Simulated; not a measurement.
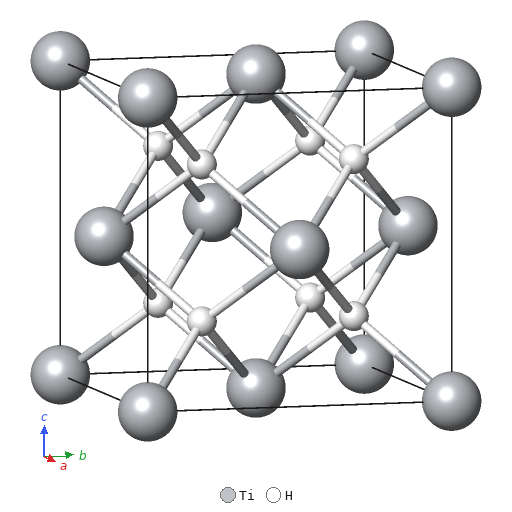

System: TiH₂, space group Fm-3m (No. 225). The picture shows the conventional cell.

Starting cell:
```
CELL_PARAMETERS angstrom
0.00000 2.21580 2.21580
2.21580 0.00000 2.21580
2.21580 2.21580 0.00000
ATOMIC_POSITIONS crystal
Ti 0.00000 0.00000 0.00000
H 0.25000 0.25000 0.25000
H 0.75000 0.75000 0.75000
```

Computed with an electronic-structure code: volume and cell lengths of one structure relaxed by several density functionals; plane waves with PAW datasets, Γ-centred k mesh. All runs: no spin polarisation.

occupations Gaussian; smearing width 0.1 eV.

The space group named is that of the starting cell.

What does the calculation give for the volume by functional? The cases: PBE; PBE+D3(BJ); LDA.

LDA gives 6.821 Å³/atom, PBE+D3(BJ) 6.890 Å³/atom and PBE 7.209 Å³/atom.

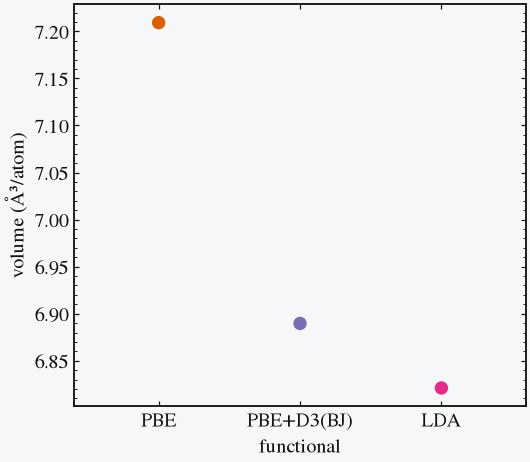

Timing: 3 of the runs behind this (inputs of 3 atoms) needed 11 to 18 s of wall time each, on one thread of Arm Neoverse V1. The hosts were shared with other jobs. The program was a development build.
